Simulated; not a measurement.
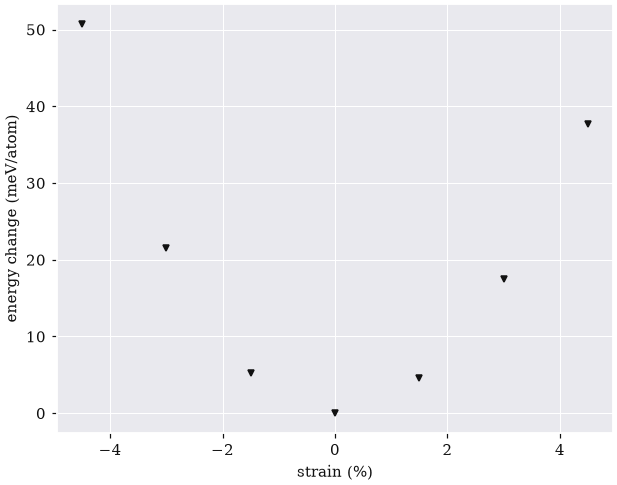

Plotted: energy change against strain.

Computed with an electronic-structure code: energy, stress and cell of a relaxed crystal along a series of strains, atoms and what the cell freedom names relaxed within the symmetry; stress is positive in compression; plane waves with PAW datasets, Γ-centred k mesh; energies extrapolated to zero smearing. Level: PBEsol, no spin polarisation.

Question: For which of these solids was it computed?
A. Si₂W, I4/mmm (No. 139), 13.4 Å³/atom, strain kind uniaxial c
B. WSe₂, P6_3/mmc (No. 194), 20.4 Å³/atom, strain kind uniaxial c
C. Si₇Ge, P-43m (No. 215), 20.3 Å³/atom, strain kind biaxial ab
D. Au, Im-3m (No. 229), 17.0 Å³/atom, strain kind biaxial ab

Answer: A, Si₂W: energy change from 0.00 meV/atom to 50.76 meV/atom. The others give: WSe₂, energy change from 0.00 meV/atom to 2.01 meV/atom; Au, energy change from −9.68 meV/atom to 0.00 meV/atom; Si₇Ge, energy change from 0.00 meV/atom to 35.96 meV/atom.

For Au, limits of the calculation: given cell holds a small stress on this mesh; given cell is unstable to this strain.

For Si₇Ge, limits of the calculation: a crossing between the sampled k points may be missed; the gap is small or closes, and spin-orbit coupling could change it; narrow smearing for a metal.

Wall-clock times with 2 to 8 atoms in the input: PBEsol single point (4 runs), 1.8 to 13 s each; PBEsol cell relaxation (22 runs), 26 s to 3.8 min each. They ran on 1 to 2 threads of various AMD EPYC, Arm Neoverse and Intel Xeon processors. The times give a sense of scale, and aren't a controlled comparison. The hosts were shared, so the times are rough. The program was a development build.
